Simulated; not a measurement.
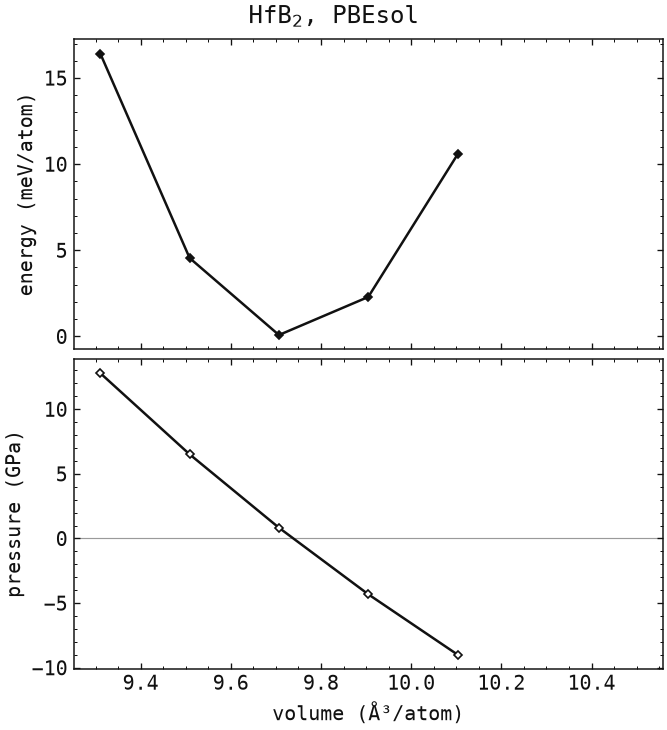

The plot gives the computed energy and pressure against volume for HfB₂, space group P6/mmm (No. 191).

Cell as given: a = 3.140 Å, b = 3.140 Å, c = 3.480 Å, α = 90.00°, β = 90.00°, γ = 120.00°; 3 atoms.

Method: plane-wave DFT, no spin polarisation; energies at scaled volumes of the given cell, shape and fractions fixed, counted from the fit's minimum, third-order Birch-Murnaghan fit. Level: PBEsol.

- k mesh: 10×10×8
- occupations: Fermi–Dirac
- smearing width: 0.05 eV
- potentials: built-in PAW
- wave cutoff: 420 eV
- density cutoff: 1680 eV

The points at volume 10.30 Å³/atom and 10.50 Å³/atom are left out of the plot. What values does the calculation give there?

| volume (Å³/atom) | energy (meV/atom) | pressure (GPa) |
| --- | --- | --- |
| 10.30 | 24.34 | −13.22 |
| 10.50 | 43.09 | −17.06 |

Limits of the calculation: the atomic fractions, and in a volume scan the shape, are frozen while scaling, which makes layered, chain and framework solids too stiff.

The PBEsol equation of state behind this (3 atoms in its input) needed 3.9 s of wall time on 2 threads of AMD EPYC 9R45 (Zen 5). The host was shared with other jobs. The program was a development build.
